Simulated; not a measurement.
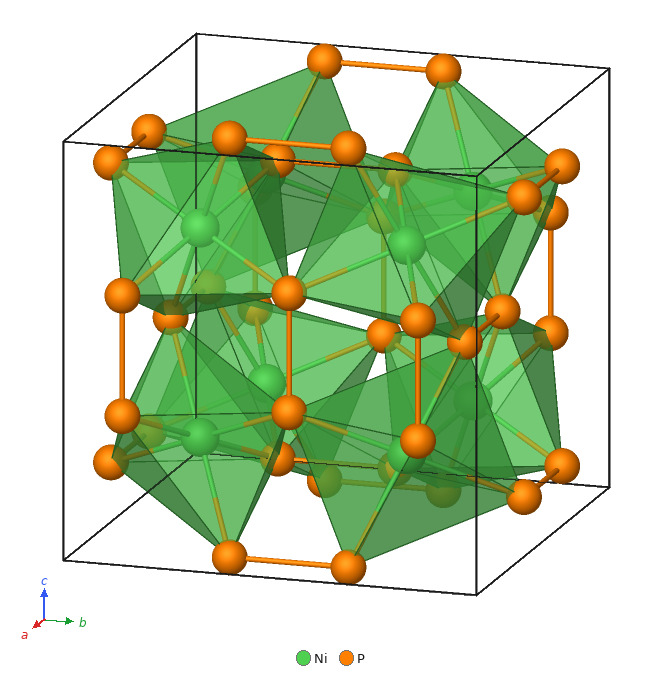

The figure gives a polyhedral picture of the atoms, viewed slightly off an axis. The conventional unit cell is drawn as a box.

The bonds drawn are Ni–P up to 2.87 Å, P–P up to 2.48 Å (cut-off distances).

The composition is NiP₃.

### What is Ni bonded to?

Each Ni has six P in a distorted octahedral arrangement.

### Does the bonding give isolated units, chains, sheets or a framework?

The bonds build a three-dimensional framework.

### How are the polyhedra built and linked?

The polyhedra are NiP6 octahedra; they share corners.

The initial geometry was a structure listed in the Materials Project. Earlier steps of the study may have refined or changed the cell and positions. It was run through an electronic-structure code as a DFT input.

Cost: the r2SCAN single point behind this (16 atoms in its input) needed 46 s of wall time on 4 threads of Arm Neoverse V1, with a peak memory of 1.6 GiB. The host was shared, so the time is rough. The program was a development build.
